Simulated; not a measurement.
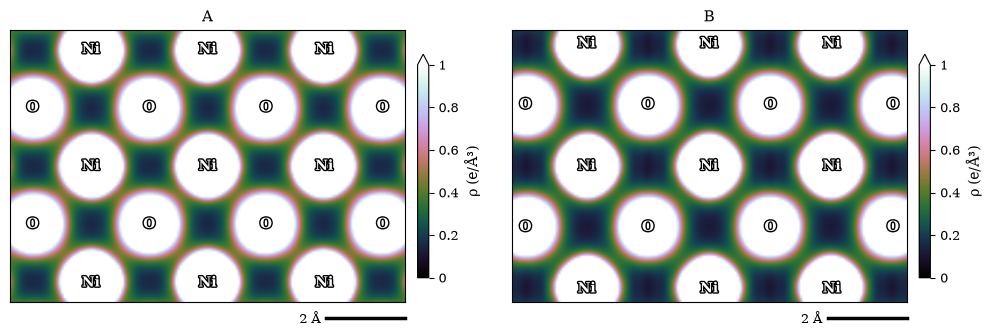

NiO. The valence charge density (pseudo) of two cells that differ in size and shape, on the (110) plane of each (indices in the axes of the calculation cell), at one length scale and on one colour scale; one has 8.7 and the other 10.6 Å³ an atom.

Theory: DFT PBE, scalar-relativistic, plane waves, PAW.

Core electrons are frozen (PAW), and the valence fields are smoothed inside the atomic spheres.

**Which is the denser cell? Describe the effect of the change.**

Panel A is the smaller cell, by 18 % in volume. From the larger cell to the smaller, one Ni–O contact goes from 2.20 to 2.09 Å, and the density at its midpoint from 0.35 to 0.45 e/Å³; the pressure goes from −16 to 15 GPa; the largest moment (Ni) goes from 1.6 to 1.3 μB.

Time and hardware: of two timed runs behind this (PBE single point), the shorter took 48 s of wall time and the longer 2.1 min, on one thread of Intel Xeon at 2.5 GHz (Skylake/Cascade Lake). Shared hosts; development build.
